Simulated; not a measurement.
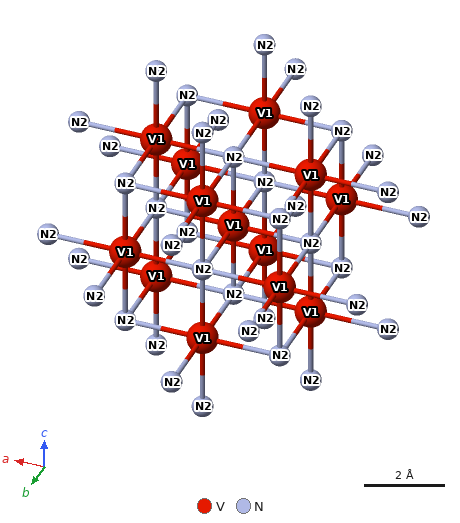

The starting point is a symmetric starting cell of VN (made from another compound by putting V in place of Ta). The picture is a ball-and-stick view of the conventional cell (4 times the calculation's cell), seen from a free direction. Lengths and directions refer to the drawn axes.

Method: DFT PBEsol, scalar-relativistic, plane waves, PAW. Set-up: plane-wave cutoff 420 eV; k-point mesh 16 × 16 × 16; occupations gaussian; smearing width 0.1 eV; collinear spin.

Now this is done to it. All lengths are scaled by +3.3 % (volume +10.1 %), the atoms keeping their fractional coordinates. No relaxation follows. The starting cell wasn't computed here and needn't be at equilibrium, so the pressure needn't be due to the change alone.

Input file:
```yaml
crystal:
  lattice:
    - [0.0, 2.1547639504, 2.1547639504]
    - [2.1547639504, 0.0, 2.1547639504]
    - [2.1547639504, 2.1547639504, 0.0]
  atoms:
    - { symbol: V, position: [0.5, 0.5, 0.5], spin: 0.25 }
    - { symbol: "N", position: [0.0, 0.0, 0.0] }
basis:
  ecutwfc: 420
kpoints:
  mp_grid: { grid: [16, 16, 16] }
hamiltonian:
  xc: pbesol
scf:
  occupations: { method: gaussian, width: 0.1 }
output:
  forces: true
  stress: true
  eigenvalues: true
  populations: true
magnetization:
  spin_polarized: true
```

**What does the calculation give for the changed structure?**

Some distances before and after: N–V 2.087 → 2.155 Å. The space group stays Fm-3m (No. 225). The pressure is −40.3 GPa (not all of it need come from the change, since the unchanged cell can be under pressure at this level too). All forces vanish by symmetry.

The changed structure in the same view:

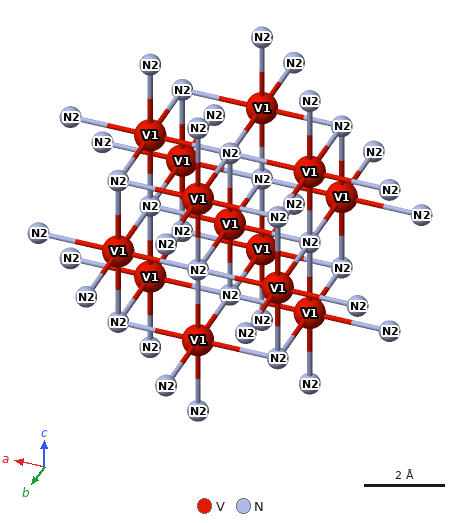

Run time: the PBEsol single point behind this (2 atoms in its input) took 21 s on one thread (processor not recorded). The program was a development build.
